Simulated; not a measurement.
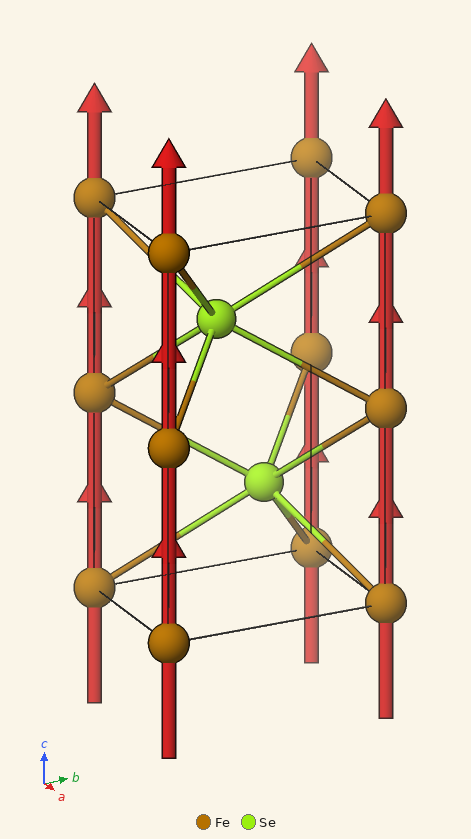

An orthographic ball-and-stick view of the structure, slightly off an axis. The simulation cell is outlined; an atom on or near a face, edge or corner is repeated at each equivalent position. Arrows are the site magnetic moments above 0.25 μB (those induced on non-metal atoms are left out); longer means larger, and red and blue are up and down (without spin-orbit coupling the axis itself is arbitrary).

This is the state reached for FeSe. Run with DFT PBE, scalar-relativistic, plane waves, PAW and these settings: E_cut = 420 eV, 15×15×8 k-mesh, Gaussian smearing of 0.1 eV, collinear spins.

> Classify the order and state the moments.

Ferromagnetic (within this cell). Site moments: 2 Fe +2.3 μB. The net spin moment of the whole cell is 4.6 μB.

The cell started as a structure as deposited in the Crystallography Open Database. This is the structure after a relaxation with DFT PBE, scalar-relativistic, plane waves, PAW.

Cost: the PBE cell relaxation behind this (4 atoms in its input) took 12 min (wall time) on one thread of Arm Neoverse V1. Launch command: `dft run input.yaml --threads 1 --pin off --max-ram 2560MiB --backend cpu --events-out ev --progress --plain --runs-dir out`. The host was shared, and the program was a development build.
